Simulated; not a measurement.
Geometry relaxation, with input and output: AlGaN2 (part 2 of 3)

Continued. System: AlGaN2 (slab, 20 atoms in the cell). Method: DFT PBEsol, scalar-relativistic, plane waves, PAW, no spin polarisation; cutoff 420 eV, 9×5×1 k-mesh, Gaussian smearing of 0.05 eV. The structure derives from a Materials Project entry. It belongs to a series of runs on one base structure; here: (1 0 1) slab, atoms relaxed.

Geometry of the input (Å; fractional positions):
```
3.1467  0.0000  0.0000
-1.5733  5.7792  0.0000
0.0000  0.0000  25.9024
N  0.7562  0.5123  0.2895
N  0.0303  0.0607  0.3037
Al 0.6114  0.2227  0.3241
Ga 0.8808  0.7616  0.3393
N  0.3673  0.7347  0.3823
N  0.6415  0.2830  0.3964
Al 0.2225  0.4451  0.4169
Ga 0.4920  0.9839  0.4321
N  0.9785  0.9570  0.4751
N  0.2527  0.5054  0.4892
Al 0.8337  0.6674  0.5097
Ga 0.1031  0.2063  0.5249
N  0.5897  0.1794  0.5679
N  0.8639  0.7277  0.5820
Al 0.4449  0.8898  0.6024
Ga 0.7143  0.4286  0.6177
N  0.2009  0.4017  0.6607
N  0.4750  0.9501  0.6748
Al 0.0560  0.1121  0.6952
Ga 0.3255  0.6510  0.7105
```

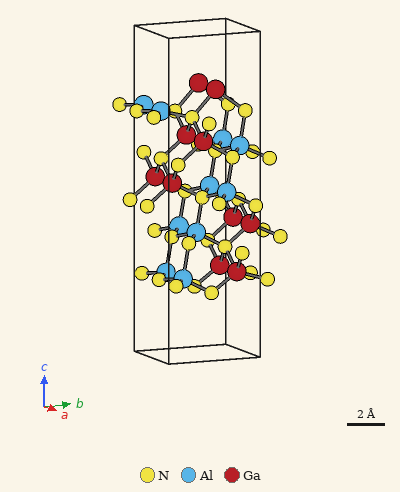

The geometry at step 4 of the log (ball-and-stick view of the 2 × 1 repeat of the cell, with the vacuum cut short, seen slightly off an axis; bonded neighbours outside the cell are drawn too).

### Log, continued
```
relax step   2: F+E_penalty+E_count = -25134.35112050 eV  Δ(F+E_penalty+E_count) = -6.158e-1 eV  max|allowed force component| = 1.455e0 eV/Å  Δτ_max = 0.1512 Å  (13 SCF iters, dr2 threshold 1.00e-4 eV, accepted)
efield: sawtooth ramp at fractional position 0.9800 (handed on by an earlier solve), width 0.0400; the density the first Hamiltonian is built on has a dipole p = 0.368 e·Å; the dipole correction subtracts the counter field D = 1.42e-1 V/Å, which shifts the + side's vacuum level by -3.67 eV against the − side's; the planar-averaged density in the ramp window peaks in size at 8.2e-6 e/Å³
preconditioner: auto → LDOS  [metal: Δε(μ)=0.006 eV  Ē_g=14.352 eV  σ=0.050 eV  W_gap=0.07  n_scr=82 (ndim 8)  ℏωp=19.5 eV  f_vac=0.478  D(μ)=12.08/eV (n_scr^D=66)  β→1.0]
SCF 3 converged in 14 iterations: F = -25134.899005 eV  dr2 = 3.11e-5
relax step   3: F+E_penalty+E_count = -25134.89900458 eV  Δ(F+E_penalty+E_count) = -5.479e-1 eV  max|allowed force component| = 6.612e-1 eV/Å  Δτ_max = 0.1949 Å  (14 SCF iters, dr2 threshold 1.00e-4 eV, accepted)
efield: sawtooth ramp at fractional position 0.9800 (handed on by an earlier solve), width 0.0400; the density the first Hamiltonian is built on has a dipole p = 0.340 e·Å; the dipole correction subtracts the counter field D = 1.31e-1 V/Å, which shifts the + side's vacuum level by -3.38 eV against the − side's; the planar-averaged density in the ramp window peaks in size at 1.0e-5 e/Å³
preconditioner: auto → LDOS  [metal: Δε(μ)=0.006 eV  Ē_g=14.368 eV  σ=0.050 eV  W_gap=0.06  n_scr=82 (ndim 8)  ℏωp=19.5 eV  f_vac=0.484  D(μ)=12.50/eV (n_scr^D=74)  β→1.0]
SCF 4 converged in 12 iterations: F = -25134.915863 eV  dr2 = 6.40e-5
  Residual-converged pass: ⟨swp⟩=1.0  Hψ=2047  notcnv=0  max |occ|·‖R‖ = 7.0e-9 eV (tolerance 1.0e-8 eV)  dr2=6.40e-5  dr2_onsite=1.16e-6  max |Δocc| = 1.2e-10
relax step   4: F+E_penalty+E_count = -25134.91586261 eV  Δ(F+E_penalty+E_count) = -1.686e-2 eV  max|allowed force component| = 4.520e-1 eV/Å  Δτ_max = 0.1067 Å  (12 SCF iters, dr2 threshold 9.03e-5 eV, accepted)
efield: sawtooth ramp at fractional position 0.9800 (handed on by an earlier solve), width 0.0400; the density the first Hamiltonian is built on has a dipole p = 0.305 e·Å; the dipole correction subtracts the counter field D = 1.17e-1 V/Å, which shifts the + side's vacuum level by -3.03 eV against the − side's; the planar-averaged density in the ramp window peaks in size at 9.2e-6 e/Å³
preconditioner: auto → LDOS  [metal: Δε(μ)=0.004 eV  Ē_g=14.382 eV  σ=0.050 eV  W_gap=0.05  n_scr=82 (ndim 8)  ℏωp=19.5 eV  f_vac=0.480  D(μ)=12.65/eV (n_scr^D=82)  β→1.0]
SCF 5 converged in 11 iterations: F = -25134.927611 eV  dr2 = 1.96e-5
relax step   5: F+E_penalty+E_count = -25134.92761098 eV  Δ(F+E_penalty+E_count) = -1.175e-2 eV  max|allowed force component| = 5.126e-2 eV/Å  Δτ_max = 0.0395 Å  (11 SCF iters, dr2 threshold 4.22e-5 eV, accepted)
SCF iter   1: F=—  HF=-25134.928166 eV  |F-HF|=—  |Δ(HF+E_count)|=         —  Δρ=3.81e-4  dr2=6.98e-4  ethr=6.01e-6  p=0.329 e·Å  D=1.26e-1 V/Å  ΔV_dip=-3.28 eV  dr2_dipole=8.46e-5  V_vac-E_F(+/−)=4.15/7.43 eV  ⟨swp⟩=2.0  Hψ=4045  notcnv=0  defer=317
efield: sawtooth ramp at fractional position 0.9800 (handed on by an earlier solve), width 0.0400; the density the first Hamiltonian is built on has a dipole p = 0.329 e·Å; the dipole correction subtracts the counter field D = 1.26e-1 V/Å, which shifts the + side's vacuum level by -3.28 eV against the − side's; the planar-averaged density in the ramp window peaks in size at 8.7e-6 e/Å³
preconditioner: auto → LDOS  [metal: Δε(μ)=0.009 eV  Ē_g=14.357 eV  σ=0.050 eV  W_gap=0.10  n_scr=82 (ndim 8)  ℏωp=19.5 eV  f_vac=0.481  D(μ)=12.70/eV (n_scr^D=82)  β→1.0]
SCF iter   2: F=—  HF=-25134.928501 eV  |F-HF|=—  |Δ(HF+E_count)|=   3.36e-4  Δρ=3.91e-4  dr2=2.75e-3  ethr=5.37e-7  p=0.319 e·Å  D=1.22e-1 V/Å  ΔV_dip=-3.17 eV  dr2_dipole=6.58e-4  V_vac-E_F(+/−)=4.26/7.43 eV  ⟨swp⟩=2.3  Hψ=3789  notcnv=0  defer=315
SCF iter   3: F=—  HF=-25134.928083 eV  |F-HF|=—  |Δ(HF+E_count)|=   4.18e-4  Δρ=1.93e-4  dr2=7.53e-4  ethr=5.37e-7  p=0.331 e·Å  D=1.27e-1 V/Å  ΔV_dip=-3.29 eV  dr2_dipole=9.41e-5  V_vac-E_F(+/−)=4.14/7.43 eV  ⟨swp⟩=2.5  Hψ=3089  notcnv=0  defer=315
SCF iter   4: F=—  HF=-25134.927950 eV  |F-HF|=—  |Δ(HF+E_count)|=   1.33e-4  Δρ=7.96e-5  dr2=4.82e-5  ethr=5.37e-7  p=0.327 e·Å  D=1.26e-1 V/Å  ΔV_dip=-3.25 eV  dr2_dipole=7.88e-9  V_vac-E_F(+/−)=4.18/7.43 eV  ⟨swp⟩=2.0  Hψ=2144  notcnv=0  defer=315
SCF iter   5: F=—  HF=-25134.927972 eV  |F-HF|=—  |Δ(HF+E_count)|=   2.22e-5  Δρ=6.81e-5  dr2=4.34e-5  ethr=3.71e-8  p=0.327 e·Å  D=1.25e-1 V/Å  ΔV_dip=-3.25 eV  dr2_dipole=8.98e-7  V_vac-E_F(+/−)=4.18/7.43 eV  ⟨swp⟩=2.0  Hψ=3251  notcnv=0  defer=315
SCF iter   6: F=—  HF=-25134.927972 eV  |F-HF|=—  |Δ(HF+E_count)|=   1.44e-7  Δρ=4.26e-5  dr2=1.60e-5  ethr=3.33e-8  p=0.327 e·Å  D=1.25e-1 V/Å  ΔV_dip=-3.25 eV  dr2_dipole=4.14e-7  V_vac-E_F(+/−)=4.18/7.43 eV  ⟨swp⟩=1.0  Hψ=1651  notcnv=0  defer=315
SCF iter   7: F=—  HF=-25134.927978 eV  |F-HF|=—  |Δ(HF+E_count)|=   5.66e-6  Δρ=1.89e-5  dr2=2.77e-6  ethr=1.23e-8  p=0.327 e·Å  D=1.25e-1 V/Å  ΔV_dip=-3.25 eV  dr2_dipole=1.05e-7  V_vac-E_F(+/−)=4.18/7.43 eV  ⟨swp⟩=2.0  Hψ=2215  notcnv=0  defer=315
SCF iter   8: F=—  HF=-25134.927979 eV  |F-HF|=—  |Δ(HF+E_count)|=   8.69e-7  Δρ=1.06e-5  dr2=9.82e-7  ethr=2.13e-9  p=0.326 e·Å  D=1.25e-1 V/Å  ΔV_dip=-3.25 eV  dr2_dipole=1.55e-7  V_vac-E_F(+/−)=4.18/7.43 eV  ⟨swp⟩=2.0  Hψ=2250  notcnv=0  defer=315
SCF iter   9: F=—  HF=-25134.927979 eV  |F-HF|=—  |Δ(HF+E_count)|=   5.66e-7  Δρ=7.09e-6  dr2=5.54e-7  ethr=7.55e-10  p=0.327 e·Å  D=1.25e-1 V/Å  ΔV_dip=-3.25 eV  dr2_dipole=8.33e-8  V_vac-E_F(+/−)=4.18/7.43 eV  ⟨swp⟩=2.0  Hψ=2353  notcnv=0  defer=315
SCF iter  10: F=—  HF=-25134.927979 eV  |F-HF|=—  |Δ(HF+E_count)|=   4.70e-8  Δρ=5.19e-6  dr2=3.18e-7  ethr=4.26e-10  p=0.327 e·Å  D=1.25e-1 V/Å  ΔV_dip=-3.25 eV  dr2_dipole=3.66e-8  V_vac-E_F(+/−)=4.18/7.43 eV  ⟨swp⟩=2.0  Hψ=2117  notcnv=0  defer=315
SCF iter  11: F=—  HF=-25134.927979 eV  |F-HF|=—  |Δ(HF+E_count)|=   6.17e-9  Δρ=4.33e-6  dr2=1.99e-7  ethr=2.45e-10  p=0.327 e·Å  D=1.25e-1 V/Å  ΔV_dip=-3.25 eV  dr2_dipole=1.09e-8  V_vac-E_F(+/−)=4.18/7.43 eV  ⟨swp⟩=1.9  Hψ=1714  notcnv=0  defer=315
SCF iter  12: F=—  HF=-25134.927979 eV  |F-HF|=—  |Δ(HF+E_count)|=   5.51e-8  Δρ=3.48e-6  dr2=1.06e-7  ethr=1.53e-10  p=0.327 e·Å  D=1.25e-1 V/Å  ΔV_dip=-3.25 eV  dr2_dipole=5.57e-9  V_vac-E_F(+/−)=4.18/7.43 eV  ⟨swp⟩=2.0  Hψ=1814  notcnv=0  defer=315
SCF iter  13: F=-25134.927979 eV  HF=-25134.927979 eV  |F-HF|=3.51e-8  |Δ(HF+E_count)|=   5.75e-8  Δρ=2.43e-6  dr2=5.84e-8  ethr=7.69e-11  p=0.327 e·Å  D=1.25e-1 V/Å  ΔV_dip=-3.25 eV  dr2_dipole=7.99e-10  V_vac-E_F(+/−)=4.18/7.43 eV  ⟨swp⟩=17.3  Hψ=15745  notcnv=0
SCF 6 converged in 13 iterations: F = -25134.927979 eV  dr2 = 5.84e-8
relax step   6: F+E_penalty+E_count = -25134.92797936 eV  Δ(F+E_penalty+E_count) = -3.684e-4 eV  max|allowed force component| = 1.629e-2 eV/Å  Δτ_max = 0.0055 Å  (13 SCF iters, accepted)
```

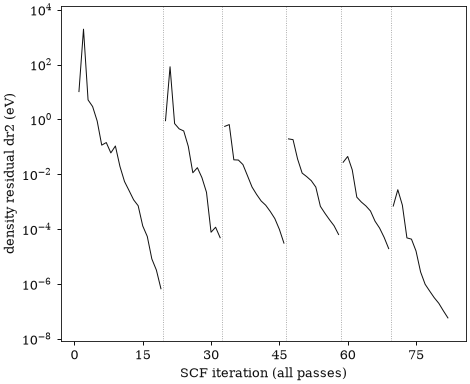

Convergence of the self-consistent field: density residual dr2 against the SCF iteration. The dotted lines part the SCF passes of the relaxation: geometry steps, rejected trials and re-solves on a re-selected basis. The 6 passes take 11 to 19 iterations each, 82 in all.

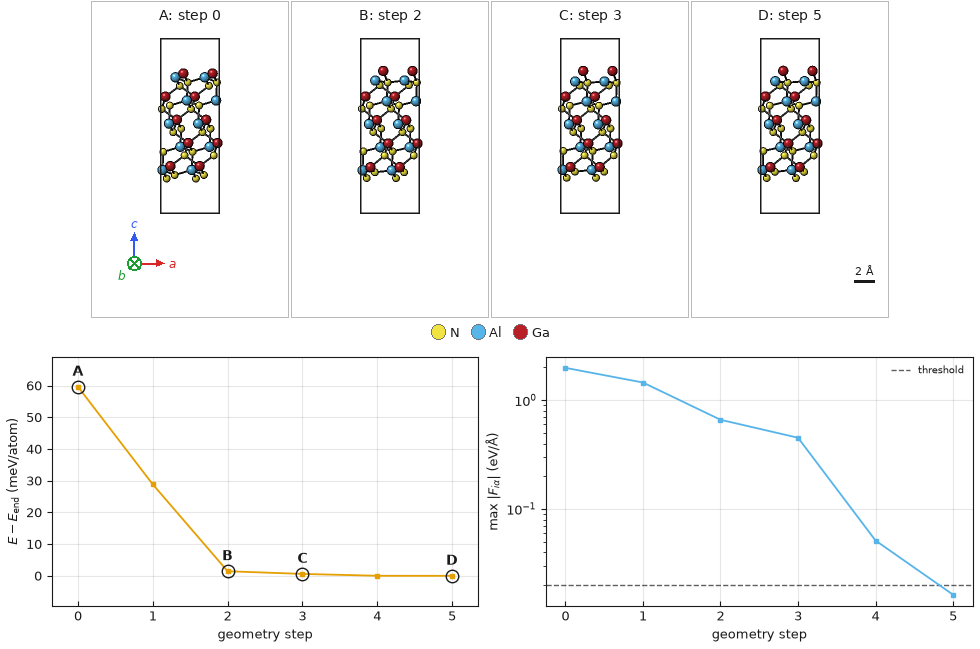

Frames of the relaxation (ball-and-stick view of the 2 × 1 repeat of the cell, with the vacuum cut short (origin shifted), along the b axis) above the curves, on which the letters mark them (the first geometry is step 0 here and step 1 in the log).

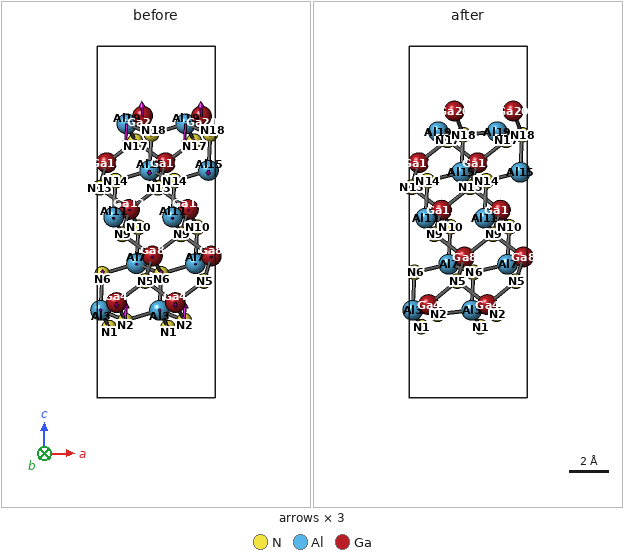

Before (left) and after (right) the relaxation, at one scale (ball-and-stick view of the 2 × 1 repeat of the cell, with the vacuum cut short (origin shifted), along the b axis). The pink arrows give the displacements, magnified 3 times. The largest move is that of Al19, 0.41 Å. By element the largest moves are Al 0.41 Å, N 0.34 Å, Ga 0.27 Å. The cell doesn't change. Among the contacts that change: N18–Ga20 1.960 → 2.120 Å, N2–Ga4 1.960 → 1.846 Å, N17–Ga20 1.934 → 2.042 Å, N18–Al19 1.906 → 1.824 Å. Among the angles that change: N1–Ga4–N2 110.0° → 126.6°, N17–Ga20–N18 110.0° → 97.0°, Al15–N18–Al19 111.3° → 99.7°. After 5 geometry steps the energy has fallen by 59.6 meV per atom. Largest force component: 2 eV/Å at the start, 0.016 eV/Å at the end. (Atoms are counted from 1 in the order of the input.)

```
WARN: The output density's exchange-correlation potential varies sharply where the density is thin. Do not read a vacuum level from v_tot or v_xc, or from such a field of the output density. On a cell that repeats whose density bears no net charge and no dipole along the vacuum's axis use v_es (v_loc + v_h of the components); under efield.dipole_correction with no amplitude use v_es + v_field, which holds any external_charges[].barrier, or the levels of the report's work_function block, which leave it out; under a non-zero efield.amplitude the vacuum is tilted and has no level; on a cell that repeats and bears such a dipole with no correction it is tilted too, and efield.dipole_correction with no amplitude gives each side of its ramp a level where efield: is served; in a cell that repeats whose density bears a net charge (total_charge, or a fill off its count) it is curved and has none; of a slab under crystal.periodic whose density bears no net charge use v_es, which has a level on each side, short of where the two are joined; of another it falls or rises all the way out and has none; of a slab beside external_charges read slab_vacuum_level instead, which it has where they leave it neutral. The grid or the basis barely resolves most such structure, and the values can differ between equally converged runs; as a rule a tighter scf.convergence.dr2_threshold does not remove it. Where the density itself ripples (under the LDA too) a higher basis.ecutwfc lessens it. The files hold the spikes' plane waves up to the density's cutoff. Files: v_tot_of_output_density and the like, and their columns of v_z.tsv (output.write_potential); v_xc_of_output_density and the like, and their columns of v_comp_z.tsv (output.write_potential_components). Measured: with its Gaussian average of σ = 0.25 Å subtracted twice, the exchange-correlation potential is over 0.1 eV at 124 of the grid points where the equally averaged density (valence and model cores) is under 1e-3 e/Å³, and 0.288 eV at the most among them, at an averaged density of 2.0e-7 e/Å³. The input density's (outcome.potential() and, of a run that writes arrays, v_tot and v_xc) is over 0.1 eV, so measured, at 138 points of its own thin density, 0.148 eV at the most. See output.write_potential in the manual, Limitations
SCF converged after 13 iterations
Free energy (F): -25134.927979 eV
Harris-Foulkes:  -25134.927979 eV  (|F-HF|=3.51e-8)
Internal energy: -25134.912078 eV  (E = F + TS)
E sigma→0 (E₀):  -25134.920029 eV
Entropy (-TS):   -0.015901 eV (-0.795 meV/atom)
Fermi energy:    1.298897 eV
Dipole field:    D = 0.125484 V/Å  (p = 0.326653 e·Å, saw-weighted, corrected)
Work function:   Φ+ = 4.1795 eV   Φ− = 7.4298 eV
Levels:          The Fermi level and band energies are counted from a zero that moves with the ramp; work functions are not
--- Per-component energies (eV) ---
  E_band       = -1046.538294
  E_kinetic    = 2014.220735
  E_local      = -116662.555754  (includes V_loc(G=0)·N_el)
  E_nonlocal   = 2653.800954
  E_hartree    = 57219.366970
  E_xc         = -1135.966450
  E_vxc        = -1198.107678  (∫ρ·V_xc dr)
  E_paw        = -13260.988788  (= ΣΔE_a)
  E_vpaw       = -2289.651035  (= ΣTr[D̂ρ^β])
  E_aug_tail   = 0.000458  (compensation charges beyond the density's cutoff)
  E_efield     = 0.020495  (sawtooth field / dipole correction)
  E_vefield    = -3.017077  (∫n·V_field dr)
  E_ewald      = 44032.497729
  E_core_change = 4.691572  (= ΣΔE_core)
  E_smearing   = -0.015901  (= −TS)
  E_closure    = 0.000000  (closes the sum)
  Σ components = -25134.927979   (vs F -25134.927979, Δ=0.00e0)
--- Forces (eV/Å), atoms counted from 1 ---
  atom   1  N     -0.00013309    -0.00176674    -0.00674859
  atom   2  N     -0.00009530     0.00241454     0.00224209
  atom   3  Al     0.00009409     0.01057461     0.00952653
  atom   4  Ga     0.00019397    -0.01629008     0.00029889
  atom   5  N     -0.00008976     0.00455026     0.00481006
  atom   6  N      0.00007899     0.00560846    -0.00294331
  atom   7  Al    -0.00005368     0.00472127     0.00265391
  atom   8  Ga     0.00001224    -0.01072772    -0.00125617
  atom   9  N      0.00000200     0.00006229    -0.00497107
  atom  10  N      0.00000274    -0.00076154    -0.00210785
  atom  11  Al    -0.00001109     0.00567631     0.00001722
  atom  12  Ga    -0.00001072    -0.00697820     0.00509408
  atom  13  N      0.00000793    -0.00100722    -0.00156680
  atom  14  N      0.00000136     0.00507758    -0.00018379
  atom  15  Al    -0.00000473     0.00284313     0.00039083
  atom  16  Ga    -0.00000621    -0.00490419     0.00792636
  atom  17  N     -0.00000047     0.00860268    -0.00932216
  atom  18  N     -0.00000542    -0.01180670    -0.00507890
  atom  19  Al    -0.00000201     0.00589329     0.00332900
  atom  20  Ga     0.00001963    -0.00180963    -0.00211941
  max |Σ_I F_I| component: 2.76e-5 eV/Å
--- Band table (eV; the first three rows and the last of 23) ---
  k-point 0: bands = ["-15.8120", "-15.1079", "-14.7123", "-14.6456", "-14.4234", "-14.0349", "-13.8512", "-13.6068", "-13.5425", "-13.4485", "-13.3762", "-13.3625", "-13.2586", "-13.2030", "-13.1992", "-13.1596", "-13.0171", "-13.0155", "-12.9560", "-12.9230", "-12.8620", "-12.6362", "-12.4843", "-12.4133", "-12.3645", "-12.2736", "-12.2061", "-12.0946", "-11.8186", "-11.7493", "-11.6193", "-11.5699", "-11.4103", "-10.6254", "-10.3487", "-6.8171", "-6.5494", "-5.8150", "-5.6390", "-5.0869", "-4.3632", "-4.0238", "-3.1531", "-2.8385", "-2.8290", "-2.6629", "-2.2077", "-2.1396", "-1.6356", "-1.6292", "-1.3743", "-1.3628", "-1.3328", "-0.9535", "-0.8245", "-0.7100", "-0.6988", "-0.2826", "-0.2412", "-0.1208", "-0.0381", "0.6548", "0.7010", "0.8574", "1.0853", "2.0959", "2.6375", "3.2704", "3.8385", "4.3715", "4.9654", "5.2290", "5.5060", "5.9023", "6.2215", "6.3355", "7.0292", "7.1589", "7.3847", "7.6984", "8.0877", "8.2529", "8.4705", "8.6729", "8.7950"]
  k-point 1: bands = ["-15.7223", "-15.0858", "-14.7462", "-14.6449", "-14.4314", "-14.0525", "-13.8227", "-13.6069", "-13.5376", "-13.4484", "-13.3955", "-13.3732", "-13.2561", "-13.2030", "-13.2001", "-13.1596", "-13.0489", "-13.0156", "-12.9467", "-12.9115", "-12.8618", "-12.7186", "-12.5243", "-12.4566", "-12.3645", "-12.2907", "-12.2059", "-12.0904", "-11.8597", "-11.7493", "-11.6457", "-11.6191", "-11.3878", "-10.7474", "-10.2085", "-6.6004", "-6.3324", "-5.6869", "-5.3130", "-4.9308", "-4.2962", "-3.8241", "-3.6500", "-2.9279", "-2.8907", "-2.6330", "-2.2130", "-2.1727", "-1.9452", "-1.6646", "-1.5903", "-1.3797", "-1.3750", "-1.0130", "-0.9212", "-0.6964", "-0.6820", "-0.5024", "-0.2061", "-0.1851", "-0.0217", "0.3936", "0.6781", "0.9920", "1.1017", "2.1035", "2.4526", "3.5910", "4.0516", "4.6708", "5.1166", "5.4188", "5.6687", "6.0689", "6.2817", "6.3756", "6.9845", "7.1824", "7.4377", "7.6826", "7.9261", "8.1125", "8.3525", "8.5970", "8.7606"]
```

Time and hardware: the PBEsol relaxation behind this (20 atoms in its input) took 10 min (wall time) on 2 threads of Arm Neoverse V2, with a peak memory of 1.2 GiB. Launch command: `dft run input.yaml --threads 2 --pin off --max-ram 5120MiB --backend cpu --events-out ev --progress --plain --runs-dir out`. The host was shared with other jobs. The program was a development build.
